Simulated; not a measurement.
System: BaHCl, space group P4/nmm (No. 129).

Structure:
```
CELL_PARAMETERS angstrom
4.40800 0.00000 0.00000
0.00000 4.40800 0.00000
0.00000 0.00000 7.20200
ATOMIC_POSITIONS crystal
Ba 0.50000 0.00000 0.78500
Ba 0.00000 0.50000 0.21500
Cl 0.50000 0.00000 0.35000
Cl 0.00000 0.50000 0.65000
H 0.50000 0.50000 0.00000
H 0.00000 0.00000 0.00000
```

Calculation: Born effective charges by linear response at the zone centre, in units of the proton charge, Cartesian axes of the given cell; plane-wave DFT, no spin polarisation. Level: PBE.

```
         setting                                        value
          k mesh                                        6×6×4
     occupations                                        fixed
      potentials                                   built-in PAW
     wave cutoff                                       420 eV
  density cutoff                                      1680 eV
program settings  xc grid level 2, xc grid task dfpt_response
```

Predict the mean Born effective charge of each atom. The cases: Ba 1; Ba 2; Cl 1; Cl 2; H 1; H 2.

Ba 1 and Ba 2 share the largest size, 2.39 e, and the charges add up to 0.00 e. The diagonal components of each atom differ by at most 0.05 e.

```json
{"atom": "Ba 1", "mean Born effective charge (e)": "2.39", "Born charge xx (e)": "2.397", "Born charge zz (e)": "2.387"}
{"atom": "Ba 2", "mean Born effective charge (e)": "2.39", "Born charge xx (e)": "2.397", "Born charge zz (e)": "2.387"}
{"atom": "Cl 1", "mean Born effective charge (e)": "-1.38", "Born charge xx (e)": "-1.363", "Born charge zz (e)": "-1.399"}
{"atom": "Cl 2", "mean Born effective charge (e)": "-1.38", "Born charge xx (e)": "-1.363", "Born charge zz (e)": "-1.399"}
{"atom": "H 1", "mean Born effective charge (e)": "-1.02", "Born charge xx (e)": "-1.034", "Born charge zz (e)": "-0.988"}
{"atom": "H 2", "mean Born effective charge (e)": "-1.02", "Born charge xx (e)": "-1.034", "Born charge zz (e)": "-0.988"}
```

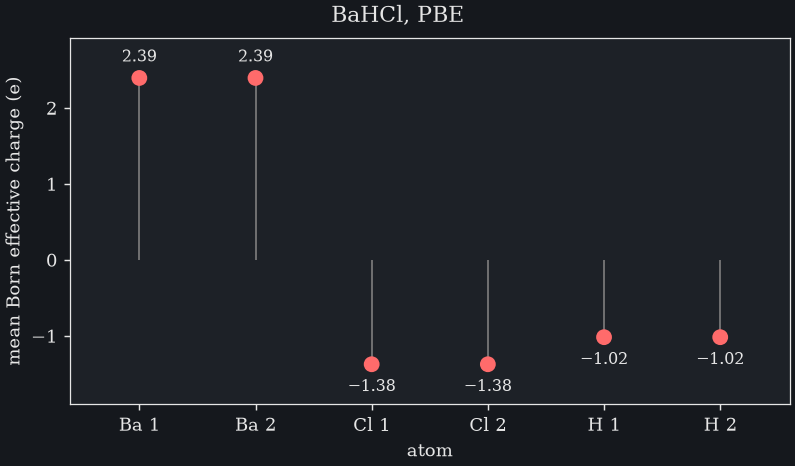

Limits of the calculation: spin-orbit coupling left out, heavy elements.

Run time: the PBE phonon run behind this took 3.9 min of wall time on 2 threads of Intel Xeon at 2.5 GHz (Skylake/Cascade Lake), with a peak memory of 1.2 GiB. Launch command: `dft run input.yaml --threads 2 --pin off --max-ram 5632MiB --backend cpu --events-out ev --progress --plain --runs-dir out`. The host was shared, so the time is rough. The program was a development build.
